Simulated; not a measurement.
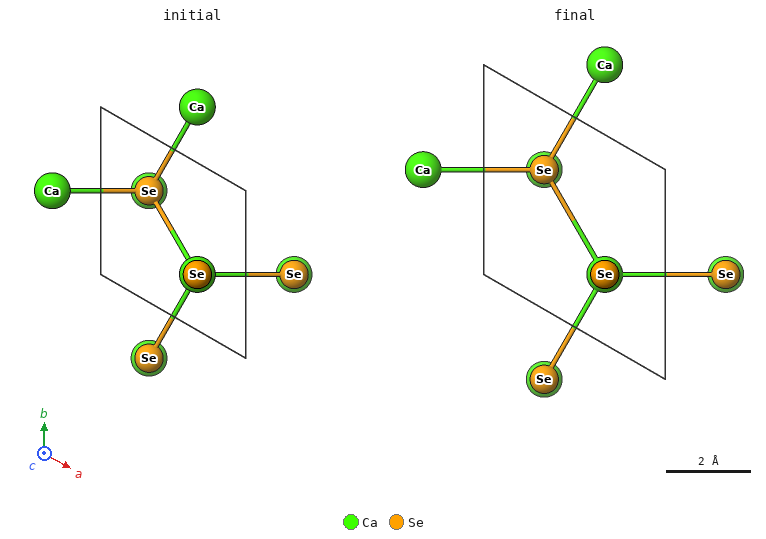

The structure of a crystal of CaSe (a generated structure, set up in P6_3mc) (coarse preliminary run) before (left) and after (right) a relaxation, at one scale.

The picture is a ball-and-stick view of the cell of the calculation, seen along the c axis.

Case: Be → Ca, O → Se on all its sites, cell and atoms relaxed.

All numbers below come from an electronic-structure code, DFT PBE, scalar-relativistic, plane waves, PAW. (plane-wave cutoff 420 eV; k-point mesh 6 × 6 × 4; occupations gaussian; smearing width 0.1 eV; no spin polarisation; cell and atoms relaxed; force threshold 0.05 eV/Å; at most 60 steps)

Q: What changed between the two?

A: The energy falls by 1104 meV per atom in 12 accepted moves (16 points after the start). The largest force component goes from 0.057 to under 0.0001 eV/Å. The pressure goes from 34.96 to 0.06 GPa. The line search rejected the trial steps at points 9, 11 of the run, counted from 0. The SCF was repeated twice at an unchanged geometry on a basis and grid sized afresh for the cell, which shifted the energy by 20.8 meV per atom at most. The largest moves relative to the cell, 0.36 Å, are those of Ca and Se atoms. Largest moves by element: Ca 0.36 Å, Se 0.36 Å. Cell: a = b 4.013 → 5.025 Å (+25.2 %), c 6.518 → 5.897 Å (−9.5 %). Volume +41.9 %. Among the contacts that change: Ca–Se 4.055 → 2.948 Å, Ca–Se 2.462 → 2.948 Å, Ca–Se 2.450 → 2.901 Å. New bonds form: Ca–Se (4.06 → 2.95 Å). Bond angles that change, for instance: Se–Ca–Se 109.0° → 90.0°, Ca–Se–Ca 109.0° → 90.0°, Se–Ca–Se 110.0° → 120.0°. The space group (tolerance 0.01 Å) goes from P6_3mc (No. 186) to P6_3/mmc (No. 194).

Time and hardware: the PBE cell relaxation behind this (4 atoms in its input) took 56 s (wall time) on one thread of Intel Xeon 6975P-C (Granite Rapids), with a peak memory of 0.45 GiB. The command was `dft run input.yaml --threads 1 --pin off --max-ram 2560MiB --backend cpu --events-out ev --progress --plain --runs-dir out`. The host was shared, and the program was a development build.
